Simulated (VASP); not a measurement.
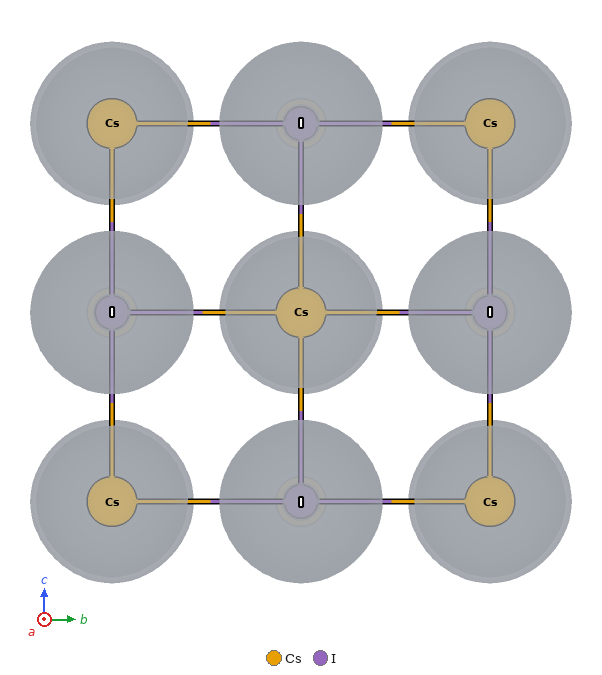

The picture shows: CsI. Isosurface of the valence charge density (pseudo) at 0.1 e/Å³ (grey), seen along the a axis. Sticks mark near contacts.

Space group Fm-3m; a structure from a database of computed crystals, not necessarily the ambient phase.

Method: Kohn-Sham DFT of a periodic cell, r2SCAN with D4, VASP PAW PBE potentials, recommended (VASP 6.6.1).

In a PAW calculation such maps are meaningful between the atoms, not at the nuclei.

```
CELL_PARAMETERS angstrom
7.81016 0.00000 0.00000
0.00000 7.81016 0.00000
0.00000 0.00000 7.81016
ATOMIC_POSITIONS crystal
Cs 0.00000 0.00000 0.00000
Cs 0.50000 0.50000 0.00000
Cs 0.50000 0.00000 0.50000
Cs 0.00000 0.50000 0.50000
I 0.50000 0.00000 0.00000
I 0.00000 0.50000 0.00000
I 0.00000 0.00000 0.50000
I 0.50000 0.50000 0.50000
```

**Which contacts does the surface bridge?**

At this value the density breaks into separate islands; it holds about 85 % of the electrons treated as valence. It bridges none of the near contacts. It is pinched off along the shortest Cs–I (3.91 Å) contacts. On the grid the lowest density along these lines, outside the cores, is 0.06 e/Å³ (Cs–I, 3.91 Å).

The r2SCAN+D4 single point behind this (2 atoms in its input) took 2.6 min of wall time on one MPI rank of Intel Xeon Platinum 8488C (Sapphire Rapids). The command was `mpirun -np 1 vasp_std > vasp.out`. The host was shared, so the time is rough.
